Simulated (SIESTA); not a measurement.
**A series of single points on WS$_{2}$**

System: WS$_{2}$ (P6₃/mmc, 6 atoms in the cell).
Method: Kohn-Sham DFT of a periodic cell, PBE, PseudoDojo 0.4 standard, converted to PSML, no spin polarisation (SIESTA 5.4.2).

The 7 runs differ only in the geometry, by an even scaling of the cell at fixed fractional positions. The structure derives from an entry of the Crystallography Open Database.

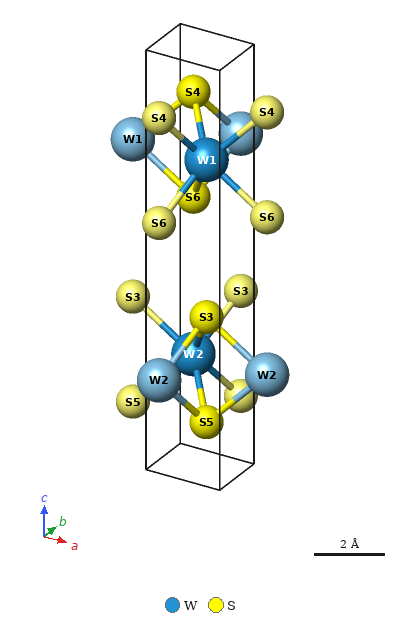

Figure 1. The structure of run 4 (ball-and-stick view of the cell of the calculation, seen slightly off an axis; neighbours outside the cell are drawn fainter; atoms are numbered from 1 in the order of the input). An atom can appear more than once, as a periodic image.

## Input of run 4
```
SystemName                      Tungstenite
SystemLabel                     WS2
NumberOfSpecies                 2
NumberOfAtoms                   6
%block ChemicalSpeciesLabel
  1  74 W
  2  16 S
%endblock ChemicalSpeciesLabel

LatticeConstant                 1.0 Ang
%block LatticeVectors
     3.1800000000     0.0000000000     0.0000000000
    -1.5900000000     2.7539607840     0.0000000000
     0.0000000000     0.0000000000    12.5000000000
%endblock LatticeVectors
AtomicCoordinatesFormat         Fractional
%block AtomicCoordinatesAndAtomicSpecies
     0.6666666667     0.3333333333     0.7500000000  1  W
     0.3333333333     0.6666666667     0.2500000000  1  W
     0.6666666667     0.3333333333     0.3750000000  2  S
     0.3333333333     0.6666666667     0.8750000000  2  S
     0.6666666667     0.3333333333     0.1250000000  2  S
     0.3333333333     0.6666666667     0.6250000000  2  S
%endblock AtomicCoordinatesAndAtomicSpecies

%block kgrid.MonkhorstPack
   10   0   0  0.0
    0  10   0  0.0
    0   0   3  0.0
%endblock kgrid.MonkhorstPack
XC.Functional                   GGA
XC.Authors                      PBE
PAO.BasisSize                   DZP
PAO.EnergyShift                 0.003 Ry
Mesh.Cutoff                     800 Ry
OccupationFunction              FD
ElectronicTemperature           0.05 eV
MaxSCFIterations                120
SCF.MustConverge                false
SCF.Mixer.Method                Pulay
SCF.Mixer.Weight                0.25
SCF.Mixer.History               8
SCF.DM.Tolerance                5.0e-05
SCF.H.Tolerance                 1.0e-03 eV
WriteForces                     true
Charge.Mulliken                 end
Charge.Hirshfeld                end
Charge.Voronoi                  end
SaveRho                         true
SaveElectrostaticPotential      true
%block PAO.Basis
  W 5
  n=5 0 2
    3.045 0.000
  n=6 0 2
    7.641 0.000
  n=5 1 2
    3.655 0.000
  n=6 1 1
    7.641
  n=5 2 2
    6.655 0.000
%endblock PAO.Basis
```

Command:
```bash
siesta < WS2.fdf > WS2.out 2>&1
```

Run 2 has the same physical settings and fractional positions; its lattice vectors (Å) are:
```
   3.137022    0.000000    0.000000
  -1.568511    2.716741    0.000000
   0.000000    0.000000   12.331060
```

## Results, with one run withheld

```csv
run,volume per atom (Å³),"free energy per atom, from the lowest run given (meV)",pressure (GPa),gap on the mesh (eV)
1,17.150,84.27,17.55,1.14
2,17.515,?,?,?
3,17.880,24.74,8.89,1.17
4,18.245,8.77,5.20,1.18
5,18.610,0.77,1.87,1.20
6,18.975,0.00,−1.12,1.20
7,19.340,5.69,−3.81,1.21
```

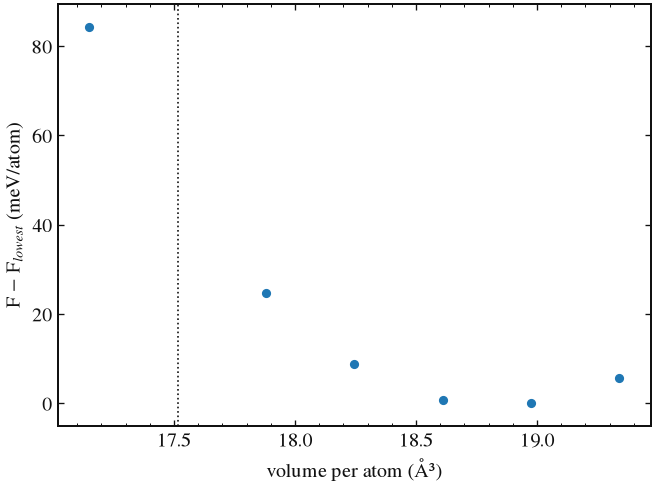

Figure 2. Free energy per atom of the runs given; the dotted line marks run 2.

Fit the runs given and predict run 2.

A cubic polynomial in V^(−2/3) (the Birch–Murnaghan form), fitted to the 6 runs given, misses them by at most 0.01 meV per atom. With x = V^(−2/3) − 0.14378 Å⁻², it reads F = 5.8925 + 5108.8 x + 1.0221e+06 x² + 1.2143e+06 x³ (meV per atom). At run 2 it gives 49.58 meV per atom, and the run itself gives 49.55. The slope of the fit gives a pressure −dF/dV of 12.99 GPa there, and the run prints 13.00 GPa. The fit has its minimum at 18.833 Å³ per atom, where V d²F/dV² gives 153 GPa. Cell shape and fractional positions are held, so this is the stiffness under even scaling; the relaxed bulk modulus wasn't computed and can be far lower in a crystal of layers, chains or molecules like this one. The gap on the mesh goes, without turning, from 1.14 eV in run 1 to 1.21 eV in run 7; run 2 has 1.16 eV. These are gaps of this functional on this mesh, which can miss the band edges; they aren't the measured gap.

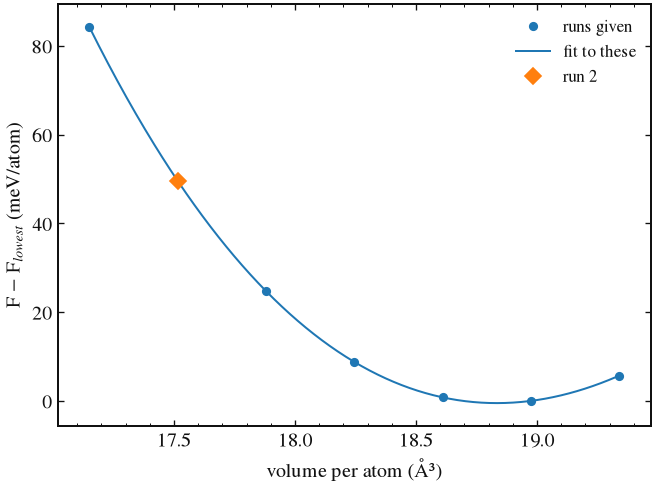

Figure 3. The fit and the withheld run.

## Some lines of the output (run 2)
```
[...]
outcell: Cell volume (Ang**3)        :    105.0911
stepf: Fermi-Dirac step function
siesta: Etot    =     -5323.283268
siesta: FreeEng =     -5323.283269
        iscf     Eharris(eV)        E_KS(eV)     FreeEng(eV)     dDmax    Ef(eV) dHmax(eV)
siesta: E_KS(eV) =            -5332.0480
siesta: E_KS - E_eggbox =     -5332.0480
siesta: Etot    =     -5332.047991
siesta: FreeEng =     -5332.047992
siesta:         Fermi =      -3.960844
siesta: Cell volume =        105.091144 Ang**3
    Orbital volume contribution        =           4.646567 eV
```

Notes: Points of doubt noted for this run: mulliken charges mean little with such far-reaching orbitals. Spin–orbit coupling is left out, which matters for W. With a small basis of atomic orbitals these values can differ much from converged plane-wave results.

Run times: 7 timed runs behind this (PBE single point; inputs of 6 atoms) took 84 to 93 s of wall time each (median 89 s), on one thread of Arm Neoverse V2. The hosts were shared with other jobs.
